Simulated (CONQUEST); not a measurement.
## Tl: 7 runs along one coordinate

System: Tl (4 atoms in the cell).
Method: Kohn-Sham DFT of a periodic cell, PBEsol, PseudoDojo NC PBEsol, no spin polarisation (CONQUEST 1.3).

The 7 runs differ only in the geometry, by an even scaling of the cell at fixed fractional positions. The structure derives from an entry of the Crystallography Open Database.

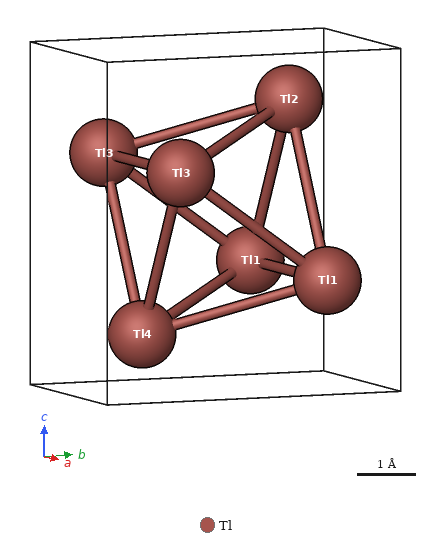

Figure 1. The structure of run 4 (ball-and-stick view of the cell of the calculation, seen slightly off an axis; atoms are numbered from 1 in the order of the input).

### Input of run 4
```
IO.Title Tl
IO.Coordinates coords.dat
IO.FractionalAtomicCoords T
IO.Iprint 2
IO.Iprint_init 1
General.NumberOfSpecies 1
General.PseudopotentialType hamann
AtomMove.TypeOfRun static
AtomMove.FullStress T
Grid.PointsAlongX 36
Grid.PointsAlongY 60
Grid.PointsAlongZ 60
DM.SolutionMethod diagon
Diag.MPMesh T
Diag.GammaCentred T
Diag.MPMeshX 8
Diag.MPMeshY 5
Diag.MPMeshZ 5
Diag.kT 0.00183747
minE.SCTolerance 1e-6
SC.MaxIters 100
IO.AtomChargeOutput T
%block ChemicalSpeciesLabel
1 204.380 Tl
%endblock
```

Command:
```bash
OMP_NUM_THREADS=1 Conquest
```

Lattice vectors (Å) and fractional positions of run 4:
```
   3.456000    0.000000    0.000000
   0.000000    5.525000    0.000000
   0.000000    0.000000    5.985968
Tl  0.000000  0.750000  0.333333
Tl  0.500000  0.750000  0.833333
Tl  0.000000  0.250000  0.666667
Tl  0.500000  0.250000  0.166667
```

Run 6 has the same physical settings and fractional positions; its lattice vectors (Å) are:
```
   3.501479    0.000000    0.000000
   0.000000    5.597706    0.000000
   0.000000    0.000000    6.064739
```

### Results, with one run withheld

```csv
run,volume per atom (Å³),"free energy per atom, from the lowest run given (meV)",pressure (GPa)
1,26.860,20.75,3.39
2,27.432,10.59,2.33
3,28.003,4.04,1.39
4,28.575,0.53,0.52
5,29.146,0.00,−0.23
6,29.718,?,?
7,30.289,6.01,−1.41
```

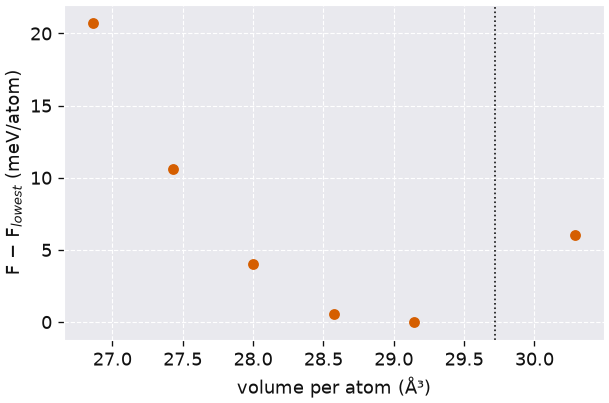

Figure 2. Free energy per atom of the runs given; the dotted line marks run 6.

Fit the runs given and predict run 6.

A cubic polynomial in V^(−2/3) (the Birch–Murnaghan form), fitted to the 6 runs given, misses them by at most 0.05 meV per atom. With x = V^(−2/3) − 0.10756 Å⁻², it reads F = 1.5836 + 2148.1 x + 6.8034e+05 x² + 2.7277e+06 x³ (meV per atom). At run 6 it gives 1.88 meV per atom, and the run itself gives 2.02. The slope of the fit gives a pressure −dF/dV of −0.86 GPa there, and the run prints −0.82 GPa. The fit has its minimum at 28.990 Å³ per atom, where V d²F/dV² gives 36.8 GPa. Cell shape and fractional positions are held, so this is the stiffness under even scaling; the relaxed bulk modulus wasn't computed.

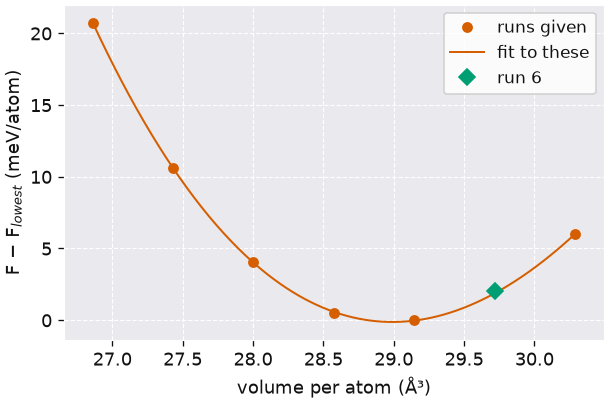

Figure 3. The fit and the withheld run.

### Some lines of the output (run 6)
```
[...]
          DFT Total Energy                 :      -242.707606618685674 Ha
          Free Energy (E-TS)               :      -242.719579545347841 Ha
          DFT Total Energy                 :      -242.718372656463600 Ha
          Free Energy (E-TS)               :      -242.719368886941908 Ha
          DFT Total Energy                 :      -242.718516938299075 Ha
          Free Energy (E-TS)               :      -242.719365257869640 Ha
          DFT Total Energy                 :      -242.718514973797511 Ha
          Free Energy (E-TS)               :      -242.719365485643351 Ha
          DFT Total Energy                 :      -242.718515511108848 Ha
          Free Energy (E-TS)               :      -242.719365709100089 Ha
          DFT Total Energy                 :      -242.718515746879319 Ha
      | Free Energy as E-TS      =      -242.719365709100089 Ha
      |* DFT total energy        =      -242.718515746879319 Ha
    force: Average pressure:     -0.82480455 GPa
```

Notes: Spin–orbit coupling is left out, which matters for Tl. With a small basis of atomic orbitals these values can differ much from converged plane-wave results.

Time and hardware: 7 timed runs behind this (PBEsol equation of state) needed 52 to 61 s of wall time each (median 59 s), on one thread of Intel Xeon 6975P-C (Granite Rapids). The hosts were shared with other jobs.
